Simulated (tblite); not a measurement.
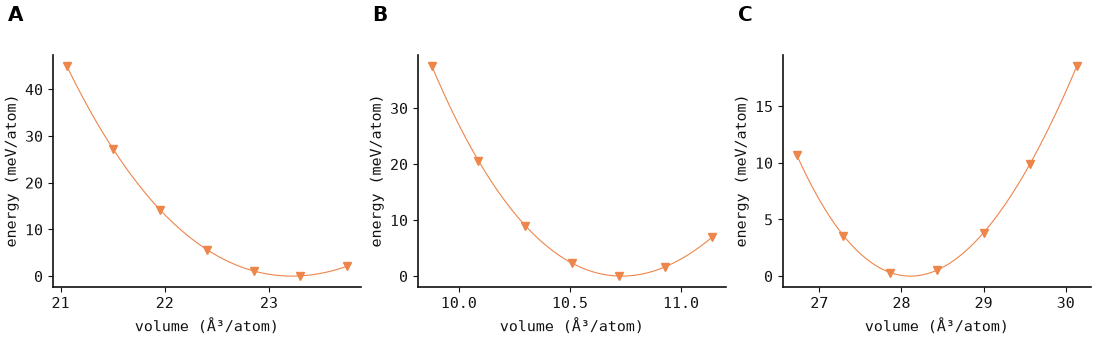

Each panel shows the energy against volume for one of these solids: CdSnAs₂, I-42d (No. 122); SrB₆, Pm-3m (No. 221); ZnGeAs₂, I-42d (No. 122).

Computed with tblite 0.8.0: tight-binding or semiempirical theory, no spin polarisation; energies at scaled volumes of the given cell, shape and fractions fixed, counted from the fit's minimum, third-order Birch-Murnaghan fit. Level: GFN1-xTB.

### Match the panels to the solids.

A is ZnGeAs₂ (energy from 0.05 meV/atom to 45.01 meV/atom, V0 23.22 Å³/atom, B0 58.9 GPa); B is SrB₆ (energy from 0.01 meV/atom to 37.54 meV/atom, V0 10.73 Å³/atom, B0 154 GPa); C is CdSnAs₂ (energy from 0.31 meV/atom to 18.56 meV/atom, V0 28.11 Å³/atom, B0 46 GPa).

For CdSnAs₂, limits of the calculation: gamma point supercell; the atomic fractions, and in a volume scan the shape, are frozen while scaling, which makes layered, chain and framework solids too stiff.

For SrB₆, limits of the calculation: gamma point supercell.

For ZnGeAs₂, limits of the calculation: gamma point supercell; the atomic fractions, and in a volume scan the shape, are frozen while scaling, which makes layered, chain and framework solids too stiff.

Time and hardware: 17 timed runs behind this needed 7.9 to 59 s of wall time each (median 8.5 s), on one thread of various Arm Neoverse and Intel Xeon processors. The hosts were shared with other jobs, which can slow a run.
